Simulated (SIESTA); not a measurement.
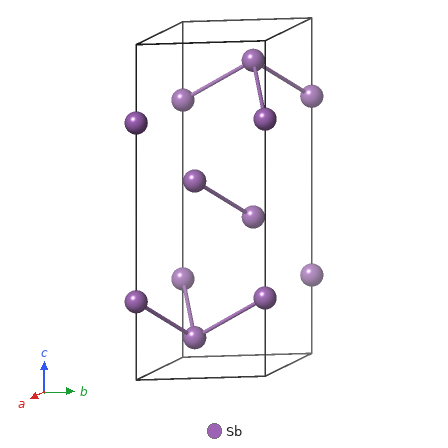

System: Sb, space group R-3m (No. 166). The picture shows the conventional cell.

Structure:
```xyz
2
Lattice="2.1542 1.2437 3.7580 -2.1542 1.2437 3.7580 0.0000 -2.4875 3.7580" Properties=species:S:1:pos:R:3 pbc="T T T"
Sb    0.0000    0.0000    8.6416
Sb    0.0000    0.0000    2.6324
```

Method: DFT in numerical atomic orbitals with pseudopotentials, no spin polarisation; energies at scaled volumes of the given cell, shape and fractions fixed, counted from the fit's minimum, third-order Birch-Murnaghan fit (SIESTA 5.4.2). Level: LDA.

k mesh 8×8×8; occupations Fermi–Dirac; smearing width 0.05 eV; potentials PseudoDojo 0.4 standard, converted to PSML, two zetas on semicore shells; program settings basis DZP, mesh cutoff 500 Ry.

Predict the energy and pressure against volume. The volume takes the values 28.39, 29.00, 29.60, 30.21, 30.81, 31.41, 32.02 Å³/atom.

A third-order Birch–Murnaghan fit gives V0 = 30.05 Å³/atom, B0 = 59.1 GPa and B′ = 4.3. The energy is 18.73 meV/atom at volume 28.39 Å³/atom and 21.13 meV/atom at 32.02 Å³/atom; the lowest computed point is at volume 30.21 Å³/atom (0.15 meV/atom). The pressure falls from 3.83 GPa at volume 28.39 Å³/atom to −3.27 GPa at 32.02 Å³/atom, and changes sign near 30.06 Å³/atom.

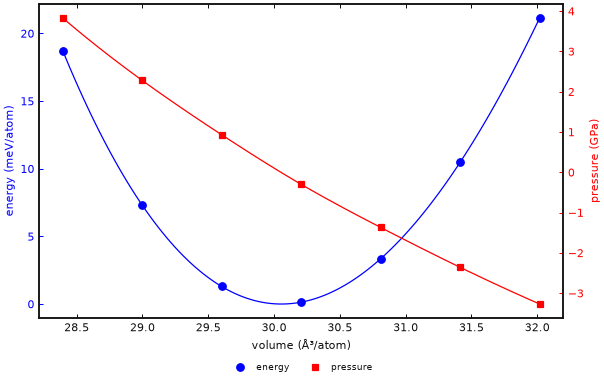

Note: mulliken charges mean little with such far-reaching orbitals; the atomic fractions, and in a volume scan the shape, are frozen while scaling, which makes layered, chain and framework solids too stiff.

Run time: a run of the LDA equation of state behind this (2 atoms in its input) took 2.1 min of wall time on one thread of Intel Xeon 6975P-C (Granite Rapids). The host was shared, so the time is rough.
